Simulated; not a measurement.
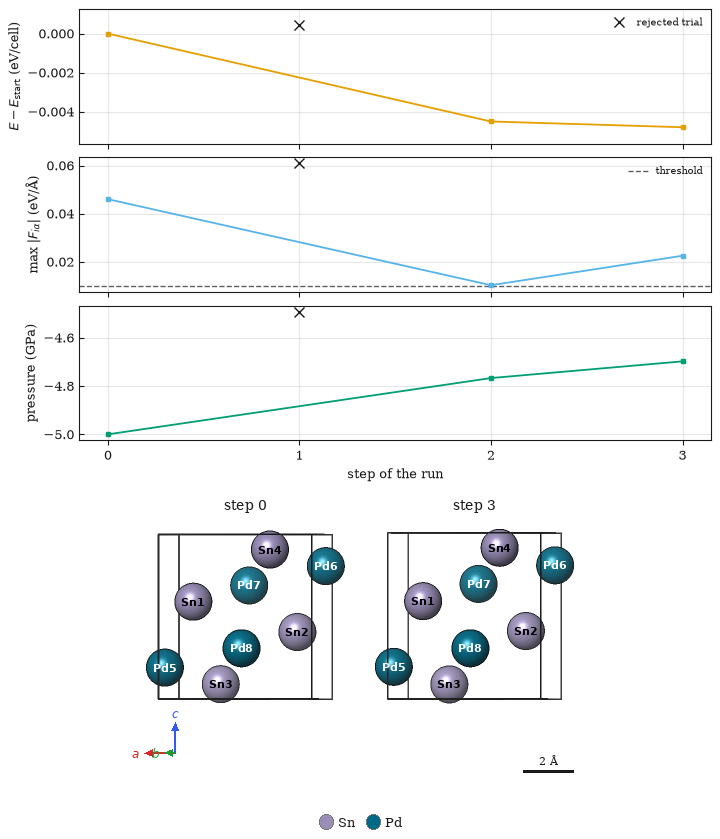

First and last geometry of a relaxation of solid SnPd (set up in Pnma), with the history of the run. The picture is a spheres-only view of the cell of the calculation, seen from a free direction.

Case: volume × 1.06, shape and atoms relaxed.

The calculation used DFT PBE, scalar-relativistic, plane waves, PAW. (plane-wave cutoff 420 eV; k-point mesh 6 × 10 × 6; occupations gaussian; smearing width 0.1 eV; no spin polarisation; cell relaxed at fixed volume; force threshold 0.01 eV/Å; at most 30 steps)

### Read the history and describe the run.

The run was cut off at its time limit before the relaxation converged, so the last structure is only a point on the way. The energy falls by 4.8 meV per cell of the calculation in 2 accepted moves (3 points after the start). The largest force component goes from 0.046 to 0.023 eV/Å. The pressure goes from −5.00 to −4.70 GPa. The line search rejected the trial step at point 1 of the run, counted from 0. The largest moves relative to the cell, 0.027 Å, are those of Sn1, Sn2, Sn3 and Sn4. Sn4 goes along [−3 0 2]. By element the largest moves are Sn 0.027 Å, Pd 0.022 Å. The drawn cell changes at constant volume: a 6.318 → 6.315 Å (−0.1 %), b 4.033 → 3.998 Å (−0.9 %), c 6.644 → 6.706 Å (+0.9 %). Among the contacts that change: Sn1–Pd7 2.837 → 2.826 Å, Sn1–Pd8 2.736 → 2.726 Å, Sn1–Pd5 2.906 → 2.911 Å. The space group stays Pnma (No. 62).

```
step  E − E(0), meV/atom  largest force component, eV/Å  pressure, GPa      note
   0                0.00                         0.0460          -5.00          
   1                0.05                         0.0609          -4.49  rejected
   2               -0.56                         0.0103          -4.77          
   3               -0.60                         0.0225          -4.70
```

The PBE fixed-volume relaxation behind this (8 atoms in its input) was stopped at its time limit after 3.1 min of wall time on 2 threads of Arm Neoverse V2, with a peak memory of 1.1 GiB. The command was `dft run input.yaml --threads 2 --pin off --max-ram 5120MiB --backend cpu --events-out ev --progress --plain --runs-dir out`. The host was shared with other jobs. The program was a development build.
